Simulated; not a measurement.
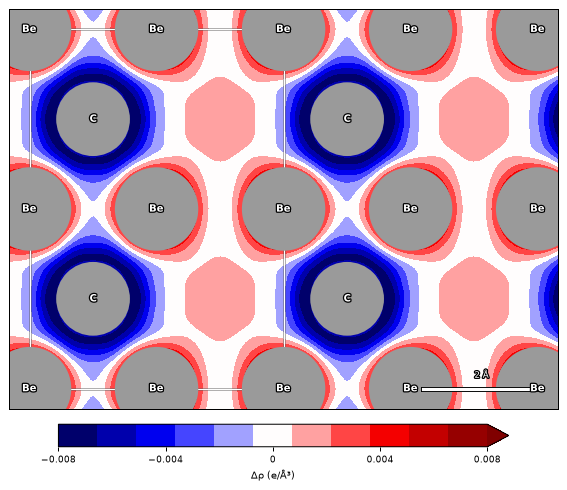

Be$_{2}$C: difference of two self-consistent densities at the same geometry, ρ(LDA) − ρ(PBE), on the (011) plane of the conventional cell. Grey discs cover the cores, where the PAW densities can't be compared. Cores are masked to 0.7 Å (Be) and 0.6 Å (C).

Space group Fm-3m.

Both runs: unnamed code, scalar-relativistic, plane waves and PAW, same cutoff, k-points and PAW files (made with PBE).

```yaml
crystal:
  lattice:
    - [4.33000, 0.00000, 0.00000]
    - [0.00000, 4.33000, 0.00000]
    - [0.00000, 0.00000, 4.33000]
  atoms:
    - { symbol: Be, position: [0.25000, 0.25000, 0.25000] }
    - { symbol: Be, position: [0.75000, 0.75000, 0.25000] }
    - { symbol: Be, position: [0.75000, 0.25000, 0.75000] }
    - { symbol: Be, position: [0.25000, 0.75000, 0.75000] }
    - { symbol: Be, position: [0.75000, 0.25000, 0.25000] }
    - { symbol: Be, position: [0.25000, 0.75000, 0.25000] }
    - { symbol: Be, position: [0.25000, 0.25000, 0.75000] }
    - { symbol: Be, position: [0.75000, 0.75000, 0.75000] }
    - { symbol: C, position: [0.00000, 0.00000, 0.00000] }
    - { symbol: C, position: [0.50000, 0.50000, 0.00000] }
    - { symbol: C, position: [0.50000, 0.00000, 0.50000] }
    - { symbol: C, position: [0.00000, 0.50000, 0.50000] }
```

**How does the change of level move the electrons?**

Against PBE, and outside the masked cores, the largest gain lies at the edge of the masked core of Be, and the largest loss, 0.008 e/Å³, lies 0.7 Å from a carbon nucleus. At this volume the pressure is 0 GPa with PBE and −9 GPa with LDA. The gap on the mesh is 1.17 eV with PBE and 1.18 eV with LDA.

Run times: 16 s (LDA) and 16 s (base cell), on 1 thread of Intel(R) Xeon(R) 6975P-C (Granite Rapids), on a shared host.
